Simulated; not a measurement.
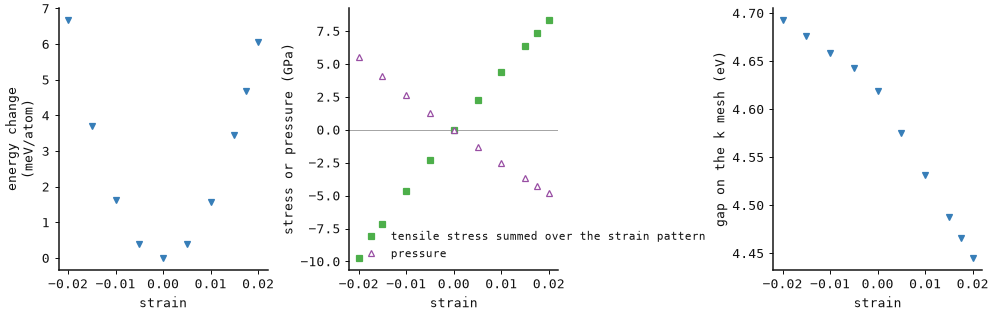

The figure shows the energy change, tensile stress summed over the strain pattern, pressure and gap on the k mesh against strain for ZrO₂, space group P4_2/nmc (No. 137).

Starting cell:
```yaml
crystal:
  lattice:
    - [3.60145, 0.00000, 0.00000]
    - [0.00000, 3.60145, 0.00000]
    - [0.00000, 0.00000, 5.22811]
  atoms:
    - { symbol: Zr, position: [0.00000, 0.00000, 0.00000] }
    - { symbol: Zr, position: [0.50000, 0.50000, 0.50000] }
    - { symbol: O, position: [0.00000, 0.50000, 0.19678] }
    - { symbol: O, position: [0.00000, 0.50000, 0.69678] }
    - { symbol: O, position: [0.50000, 0.00000, 0.30322] }
    - { symbol: O, position: [0.50000, 0.00000, 0.80322] }
```

Method: homogeneous strain of a crystal along one Voigt pattern with engineering shear, fractional coordinates fixed, by plane-wave density functional theory with PAW datasets, free energies less that of the undisturbed cell, pressure positive in compression; scalar-relativistic. Level: r2SCAN, no spin polarisation.

- wave cutoff: 500 eV
- k mesh: 6×6×6
- occupations: Gaussian
- smearing width: 0.05 eV
- k shift: (0, 0, 0) (mesh steps)
- start: relaxed
- strain pattern: (1, 0, 0, 0, 0, 0) (xx yy zz yz xz xy with engineering shear)

Question: Does the undistorted structure sit at the bottom of the curve?

Answer: Yes: the energy rises on both sides of the starting structure, which is therefore a minimum along this path.

Question: What does the tensile stress summed over the strain pattern do across the range?

Answer: It rises from −9.7 GPa at strain −0.0200 to 8.4 GPa at 0.0200, and changes sign near 0.0000.

Question: What does the pressure do across the range?

Answer: It falls from 5.5 GPa at strain −0.0200 to −4.8 GPa at 0.0200, and changes sign near −0.0001.

Question: What happens to the gap?

Answer: It stays open and runs from 4.693 eV at strain −0.0200 to 4.445 eV at 0.0200.

Time and hardware: 10 of the runs behind this (r2SCAN single point; inputs of 6 atoms) needed 30 to 54 s of wall time each (median 43 s), on one thread of Intel Xeon at 2.5 GHz (Skylake/Cascade Lake). Launch command: `dft run input.yaml --threads 1 --pin off --max-ram 2560MiB --backend cpu --events-out ev --progress --plain --runs-dir out`. The hosts were shared with other jobs. The program was a development build.
